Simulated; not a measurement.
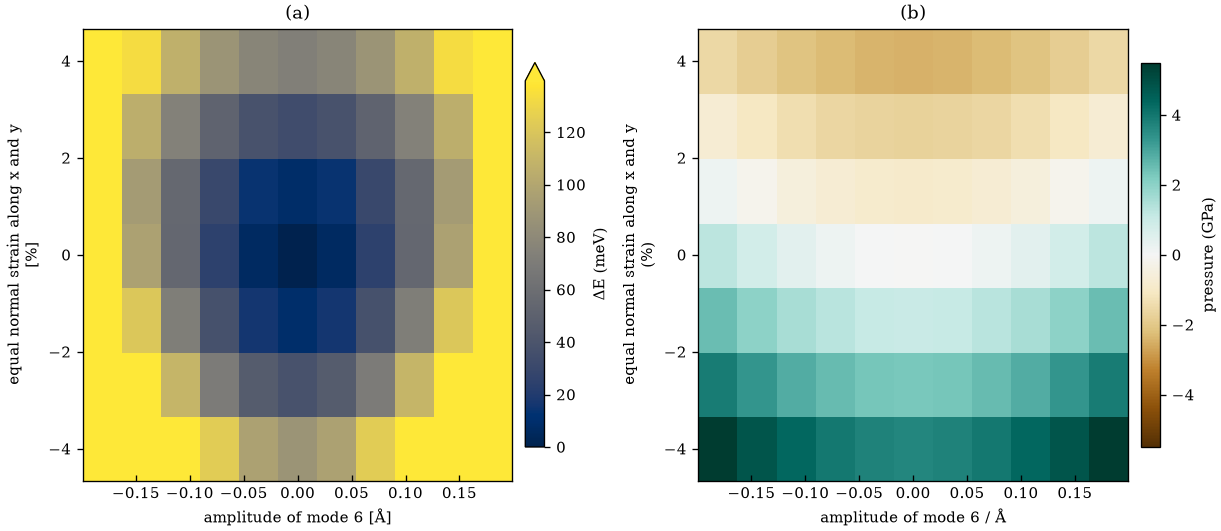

SrCl2 (Fm-3m, No. 225; 3 atoms in the cell). The energy is mapped over a normal mode and a strain (zone-centre modes of the 3-atom cell of this scan) (x, y and z along the cube axes). The first coordinate is: amplitude of mode 6 (139 cm⁻¹), largest displacement in the unstrained cell; the second: equal normal strain along x and y. Nothing is relaxed (the pattern is fixed in fractional coordinates). The scan uses an 11 × 7 grid; 42 points were computed and 35 follow by symmetry. Points are written as (first, second). All energies are given in meV per cell relative to the lowest grid point. The cutoff or the k-mesh is coarse on purpose, so the values aren't converged. Computed with DFT r2SCAN, scalar-relativistic, plane waves, PAW. Settings: cutoff 340 eV, k-mesh 6×6×6, gaussian smearing 0.05 eV, no spin polarisation.

Panel (a) is the energy and panel (b) the computed pressure on the same grid.

In the figure: one coloured cell a grid point, one colour for all values above the top of the scale.

> How does the pressure vary over the map, and what is it at the lowest grid point?

It runs from −2.5 GPa at (0.000 Å, 4.00 %) to 5.5 GPa at (−0.181 Å, −4.00 %). At the lowest grid point, (0.000 Å, 0.00 %), it is 0.0 GPa.

```tsv
second ↓, first →	−0.181	−0.145	−0.109	−0.072	−0.036	0.000	0.036	0.072	0.109	0.145	0.181
4.00	−1.5	−1.9	−2.1	−2.3	−2.4	−2.5	−2.4	−2.3	−2.1	−1.9	−1.5
2.67	−0.7	−1.1	−1.4	−1.6	−1.7	−1.8	−1.7	−1.6	−1.4	−1.1	−0.7
1.33	0.2	−0.2	−0.5	−0.8	−0.9	−0.9	−0.9	−0.8	−0.5	−0.2	0.2
0.00	1.3	0.8	0.5	0.2	0.0	0.0	0.0	0.2	0.5	0.8	1.3
−1.33	2.5	2.0	1.6	1.3	1.1	1.1	1.1	1.3	1.6	2.0	2.5
−2.67	3.9	3.3	2.9	2.6	2.4	2.3	2.4	2.6	2.9	3.3	3.9
−4.00	5.5	4.9	4.3	4.0	3.8	3.7	3.8	4.0	4.3	4.9	5.5
```

Timing: the run behind this (3 atoms in its input) took 3.5 min on one thread of Arm Neoverse V2. Launch command: `dft run input.yaml --threads 1 --pin off --max-ram 2048MiB --backend cpu --events-out ev --progress --plain --runs-dir out`. The host was shared with other jobs. The program was a development build.
